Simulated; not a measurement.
# What a change does: single-point calculation on RbFe₂As₂

System: RbFe₂As₂ (5 atoms in the cell).
Method of run 1: DFT PBE, scalar-relativistic, plane waves, PAW, spin-polarised.

The structure derives from a Materials Project entry. Text and figures count atoms from 1; the logs count them from 0 in places.

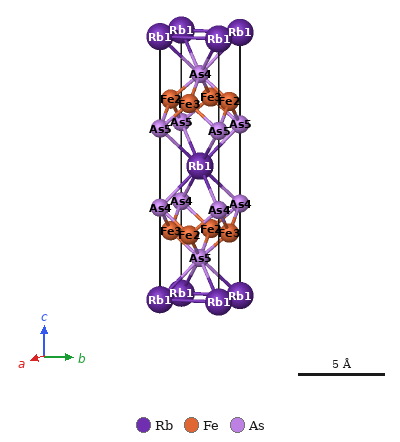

Figure 1. The input geometry (ball-and-stick view of the cell 2 times as large as that of the calculation, set on its symmetry axes, seen slightly off an axis; atoms are numbered from 1 in the order of the input).

Input file, run 1:
```yaml
crystal:
  lattice:
    - [-1.81905672, 1.81905672, 7.71132188]
    - [1.81905672, -1.81905672, 7.71132188]
    - [1.81905672, 1.81905672, -7.71132188]
  atoms:
    - { symbol: Rb, position: [0.0, 0.0, 0.0] }
    - { symbol: Fe, position: [0.75, 0.25, 0.5] }
    - { symbol: Fe, position: [0.25, 0.75, 0.5] }
    - { symbol: As, position: [0.34952521, 0.34952521, 0.0] }
    - { symbol: As, position: [0.65047479, 0.65047479, 0.0] }
basis:
  ecutwfc: 420
kpoints:
  mp_grid: { grid: [14, 14, 14] }
hamiltonian:
  xc: pbe
scf:
  occupations: { method: gaussian, width: 0.1 }
  lower_state_search: "off"
output:
  forces: true
  stress: true
  eigenvalues: true
magnetization:
  spin_polarized: true
  initial_magnetization: 0.0
  spin_locking: { lock_magnetization: hard }
```

Command:
```bash
dft run input.yaml --threads 1 --pin off --max-ram 2560MiB --backend cpu --events-out ev --progress --plain --runs-dir out
```

Hardware: 1 thread of Arm Neoverse V1, 24 GiB of memory available, shared host.

Output, shortened to warnings, some set-up lines, iterations and results (run 1):
```
Warning: output.stress: scf.convergence.dr2_threshold = 1e-7 eV (the SCF's general default) is looser than the 5e-10 eV advised for a printed stress (1e-10 eV for each atom of the cell: 5). What an SCF threshold leaves in a stress goes as its square root, and in the free energy as the threshold itself, and one threshold admits the most on a small cell: of the crystals measured, under no hybrid …
Basis set: ecut = 420 eV, 1973 PW (Γ), FFT grids on a1+a3, a2+a3, a3, exchange–correlation on 50×50×120 points (8 copies of the dense FFT grid, shifted against one another)
Symmetry: 16 space group operations
k-points: 244 of 2744
Initial density: superposition of atomic densities (chi_scale 0.1, normalization cell, long waves kept (reshape's long-wave potential 0.13 eV rms))
[...]
SCF iter   1: F=—  HF=-21943.720267 eV  |F-HF|=—  |Δ(HF+E_count)|=         —  Δρ=5.47e-2 (↑5.47e-2 ↓5.47e-2)  dr2=1.96e1  dr2_m=0.00e0  M=0.000 μB ∫|m|=0.000 μB  β_m=0.30  …
SCF iter   2: F=—  HF=-21942.705853 eV  |F-HF|=—  |Δ(HF+E_count)|=    1.01e0  Δρ=4.57e-2 (↑4.57e-2 ↓4.57e-2)  dr2=6.06e0  dr2_m=0.00e0  M=0.000 μB ∫|m|=0.000 μB  β_m=0.25  …
SCF iter   3: F=—  HF=-21942.098909 eV  |F-HF|=—  |Δ(HF+E_count)|=   6.07e-1  Δρ=1.62e-2 (↑1.62e-2 ↓1.62e-2)  dr2=1.08e0  dr2_m=0.00e0  M=0.000 μB ∫|m|=0.000 μB  β_m=0.23  …
SCF iter   4: F=—  HF=-21941.882384 eV  |F-HF|=—  |Δ(HF+E_count)|=   2.17e-1  Δρ=9.93e-3 (↑9.93e-3 ↓9.93e-3)  dr2=5.35e-1  dr2_m=0.00e0  M=0.000 μB ∫|m|=0.000 μB  β_m=0.48  …
SCF iter   5: F=—  HF=-21941.707694 eV  |F-HF|=—  |Δ(HF+E_count)|=   1.75e-1  Δρ=2.21e-3 (↑2.21e-3 ↓2.21e-3)  dr2=2.89e-2  dr2_m=0.00e0  M=0.000 μB ∫|m|=0.000 μB  β_m=0.64  …
[... 8 lines ...]
SCF iter  14: F=—  HF=-21941.703304 eV  |F-HF|=—  |Δ(HF+E_count)|=   1.53e-9  Δρ=1.21e-5 (↑1.21e-5 ↓1.21e-5)  dr2=7.20e-7  dr2_m=0.00e0  M=0.000 μB ∫|m|=0.000 μB  β_m=0.79  …
SCF iter  15: F=—  HF=-21941.703304 eV  |F-HF|=—  |Δ(HF+E_count)|=   4.79e-8  Δρ=4.96e-6 (↑4.96e-6 ↓4.96e-6)  dr2=1.07e-7  dr2_m=0.00e0  M=0.000 μB ∫|m|=0.000 μB  β_m=0.89  …
SCF iter  16: F=-21941.703304 eV  HF=-21941.703304 eV  |F-HF|=1.70e-8  |Δ(HF+E_count)|=   3.66e-9  Δρ=2.15e-6 (↑2.15e-6 ↓2.15e-6)  dr2=2.03e-8  dr2_m=0.00e0  M=0.000 μB …
SCF iter  17: F=-21941.703304 eV  HF=-21941.703304 eV  |F-HF|=2.40e-10  |Δ(HF+E_count)|=   1.28e-9  Δρ=2.81e-7 (↑2.81e-7 ↓2.81e-7)  dr2=3.73e-10  dr2_m=0.00e0  M=0.000 μB …
SCF 1 converged in 17 iterations: F = -21941.703304 eV  dr2 = 3.73e-10
SCF converged after 17 iterations
Stability checked in part: among states of this total moment the steps that led to this state did not find it unstable. No probe was made; neither looks for a lower state of another moment (fixed_total_moment; see scf.lower_state_search)
an eigenvalue changed by more than its tolerance at an iteration that met the thresholds in force, so the SCF went on 1 time: the last check found none over its tolerance
Magnetization: 0.0000 μB (35.5000 up, 35.5000 down)
Absolute magnetization: 0.0000 μB (∫|ρ↑−ρ↓|)
Spin contamination: 0.0000 ħ² per cell (⟨S²⟩ above its minimum at these occupations)
Per-site moments (μB) at R_I (Å): [(0.0, 1.42916051300339), (0.0, 0.9818031955461243), (0.0, 0.9818031955461243), (0.0, 0.9818031955461243), (0.0, 0.9818031955461248)]
Free energy (F): -21941.703304 eV
Harris-Foulkes:  -21941.703304 eV  (|F-HF|=2.40e-10)
Internal energy: -21941.675256 eV  (E = F + TS)
E sigma→0 (E₀):  -21941.689280 eV
Entropy (-TS):   -0.028048 eV (-5.610 meV/atom)
Fermi energy:    10.692092 (↑ 10.692092, ↓ 10.692092) eV
--- Per-component energies (eV) ---
  E_band       = -1141.377495
  E_kinetic    = 1107.907931
  E_local      = -13715.379320  (includes V_loc(G=0)·N_el)
  E_nonlocal   = -733.412095
  E_hartree    = 6485.698625
  E_xc         = -526.742471
  E_vxc        = -601.756777  (∫ρ·V_xc dr)
  E_paw        = -9020.146072  (= ΣΔE_a)
  E_vpaw       = -170.138342  (= ΣTr[D̂ρ^β])
  E_aug_tail   = 0.001701  (compensation charges beyond the density's cutoff)
  E_ewald      = -5539.603555
  E_smearing   = -0.028048  (= −TS)
  E_closure    = 0.000000  (closes the sum)
  Σ components = -21941.703304   (vs F -21941.703304, Δ=0.00e0)
--- Forces (eV/Å), atoms counted from 1 ---
  atom   1  Rb    -0.00000000    -0.00000000     0.00000000
  atom   2  Fe     0.00000000     0.00000000     0.00000000
  atom   3  Fe     0.00000000     0.00000000    -0.00000000
  atom   4  As    -0.00000000    -0.00000000    -1.18908711
  atom   5  As     0.00000000     0.00000000     1.18908711
  max |Σ_I F_I| component: 2.22e-16 eV/Å
--- Stress (GPa, compression-positive) ---
        0.124708       0.000000      -0.000000
        0.000000       0.124708      -0.000000
       -0.000000      -0.000000      -4.866857
  P = ⅓ Tr σ = -1.5391 GPa (-15.391 kbar)
```

Run 2 used a changed input.

The two runs side by side:

```tsv
quantity	run 1	run 2
outcome	converged	converged
free energy per atom (eV)	−4388.3407	−4388.3825
energy per atom, smearing taken to zero (eV)	−4388.3379	−4388.3810
gap on the mesh (eV)	0.00	0.00
net moment of the cell (μB)	0.00	2.50
absolute moment of the cell (μB)	0.00	3.18
pressure (GPa)	−1.54	0.39
largest force (eV/Å)	1.189	0.335
SCF iterations	17	15
irreducible k-points	244	244
plane waves at Γ	1973	1973
wall time (shared host)	1.8 min	3.2 min
```

Which change of the input explains these differences?

The change (lines with − go, lines with + come):
```diff
-  initial_magnetization: 0.0
+  initial_magnetization: 2.5
```

The total moment is fixed by the input in run 1 and run 2, so the state need not be the lowest. With the same functional and potentials, run 2 lies 41.9 meV per atom lower. The net moment of the cell goes from 0.00 to 2.50 μB. The pressure goes from −1.54 to 0.39 GPa. The largest force goes from 1.189 to 0.335 eV/Å. The SCF takes 15 iterations against 17. On the same kind of shared host run 2 took about 1.8 times as long.

Output, shortened to warnings, some set-up lines, iterations and results (run 2):
```
Warning: output.stress: scf.convergence.dr2_threshold = 1e-7 eV (the SCF's general default) is looser than the 5e-10 eV advised for a printed stress (1e-10 eV for each atom of the cell: 5). What an SCF threshold leaves in a stress goes as its square root, and in the free energy as the threshold itself, and one threshold admits the most on a small cell: of the crystals measured, under no hybrid …
Basis set: ecut = 420 eV, 1973 PW (Γ), FFT grids on a1+a3, a2+a3, a3, exchange–correlation on 50×50×120 points (8 copies of the dense FFT grid, shifted against one another)
Symmetry: 16 space group operations
k-points: 244 of 2744
Initial density: superposition of atomic densities (chi_scale 0.1, normalization cell, long waves kept (reshape's long-wave potential 0.15 eV rms))
[...]
SCF iter   1: F=—  HF=-21943.532436 eV  |F-HF|=—  |Δ(HF+E_count)|=         —  Δρ=8.81e-2 (↑8.81e-2 ↓3.69e-2)  dr2=1.97e1  dr2_m=1.46e0  M=2.500 μB ∫|m|=2.501 μB  β_m=0.30  …
SCF iter   2: F=—  HF=-21942.378216 eV  |F-HF|=—  |Δ(HF+E_count)|=    1.15e0  Δρ=7.00e-2 (↑3.10e-2 ↓7.00e-2)  dr2=4.39e0  dr2_m=1.23e0  M=2.500 μB ∫|m|=2.503 μB  β_m=0.29  …
SCF iter   3: F=—  HF=-21941.964197 eV  |F-HF|=—  |Δ(HF+E_count)|=   4.14e-1  Δρ=3.34e-2 (↑3.34e-2 ↓3.16e-2)  dr2=1.15e0  dr2_m=8.15e-1  M=2.500 μB ∫|m|=2.511 μB  β_m=0.23  …
SCF iter   4: F=—  HF=-21941.915491 eV  |F-HF|=—  |Δ(HF+E_count)|=   4.87e-2  Δρ=2.29e-2 (↑1.98e-2 ↓2.29e-2)  dr2=4.16e-1  dr2_m=3.51e-1  M=2.500 μB ∫|m|=2.647 μB  β_m=0.48  …
SCF iter   5: F=—  HF=-21941.913287 eV  |F-HF|=—  |Δ(HF+E_count)|=   2.20e-3  Δρ=5.24e-3 (↑2.07e-3 ↓5.24e-3)  dr2=4.26e-2  dr2_m=9.45e-3  M=2.500 μB ∫|m|=3.069 μB  β_m=0.56  …
[... 6 lines ...]
SCF iter  12: F=—  HF=-21941.912646 eV  |F-HF|=—  |Δ(HF+E_count)|=   1.64e-6  Δρ=4.89e-5 (↑4.89e-5 ↓4.66e-5)  dr2=1.19e-5  dr2_m=1.17e-8  M=2.500 μB ∫|m|=3.179 μB  β_m=0.69  …
SCF iter  13: F=—  HF=-21941.912645 eV  |F-HF|=—  |Δ(HF+E_count)|=   1.15e-6  Δρ=1.12e-5 (↑8.17e-6 ↓1.12e-5)  dr2=8.82e-7  dr2_m=1.57e-8  M=2.500 μB ∫|m|=3.179 μB  β_m=0.85  …
SCF iter  14: F=—  HF=-21941.912645 eV  |F-HF|=—  |Δ(HF+E_count)|=   1.30e-7  Δρ=5.88e-6 (↑5.88e-6 ↓5.59e-6)  dr2=2.63e-7  dr2_m=7.67e-10  M=2.500 μB ∫|m|=3.179 μB  β_m=0.68  …
SCF iter  15: F=-21941.912645 eV  HF=-21941.912645 eV  |F-HF|=3.35e-9  |Δ(HF+E_count)|=   1.38e-8  Δρ=1.42e-6 (↑1.38e-6 ↓1.42e-6)  dr2=7.87e-9  dr2_m=5.46e-11  M=2.500 μB …
SCF 1 converged in 15 iterations: F = -21941.912645 eV  dr2 = 7.87e-9
SCF converged after 15 iterations
Stability checked in part: among states of this total moment the steps that led to this state did not find it unstable. No probe was made; neither looks for a lower state of another moment (fixed_total_moment; see scf.lower_state_search)
Magnetization: 2.5000 μB (36.7500 up, 34.2500 down)
Absolute magnetization: 3.1755 μB (∫|ρ↑−ρ↓|, with the PAW one-centre terms)
Spin contamination: 0.1247 ħ² per cell (⟨S²⟩ above its minimum at these occupations)
Per-site moments (μB) at R_I (Å): [(-0.005728449656561045, 1.42916051300339), (1.3716047600312762, 0.9818031955461243), (1.3716047600312762, 0.9818031955461243), (-0.08264465445165214, 0.9818031955461243), (-0.08264465445165203, 0.9818031955461248)]
Free energy (F): -21941.912645 eV
Harris-Foulkes:  -21941.912645 eV  (|F-HF|=3.35e-9)
Internal energy: -21941.896990 eV  (E = F + TS)
E sigma→0 (E₀):  -21941.904817 eV
Entropy (-TS):   -0.015655 eV (-3.131 meV/atom)
Fermi energy:    10.877196 (↑ 10.912483, ↓ 10.841910) eV
--- Per-component energies (eV) ---
  E_band       = -1149.220556
  E_kinetic    = 1106.028495
  E_local      = -13706.912037  (includes V_loc(G=0)·N_el)
  E_nonlocal   = -731.804847
  E_hartree    = 6477.973497
  E_xc         = -526.669391
  E_vxc        = -601.633921  (∫ρ·V_xc dr)
  E_paw        = -9020.910849  (= ΣΔE_a)
  E_vpaw       = -170.839641  (= ΣTr[D̂ρ^β])
  E_aug_tail   = 0.001697  (compensation charges beyond the density's cutoff)
  E_ewald      = -5539.603555
  E_smearing   = -0.015655  (= −TS)
  E_closure    = 0.000000  (closes the sum)
  Σ components = -21941.912645   (vs F -21941.912645, Δ=0.00e0)
--- Forces (eV/Å), atoms counted from 1 ---
  atom   1  Rb    -0.00000000    -0.00000000     0.00000000
  atom   2  Fe    -0.00000000     0.00000000     0.00000000
  atom   3  Fe     0.00000000    -0.00000000    -0.00000000
  atom   4  As    -0.00000000    -0.00000000    -0.33494724
  atom   5  As     0.00000000     0.00000000     0.33494724
  max |Σ_I F_I| component: 2.71e-19 eV/Å
--- Stress (GPa, compression-positive) ---
        1.031194       0.000000      -0.000000
        0.000000       1.031194       0.000000
       -0.000000       0.000000      -0.895159
  P = ⅓ Tr σ = 0.3891 GPa (3.891 kbar)
```

For both runs: Warnings: the SCF threshold is looser than advised for the printed stress.
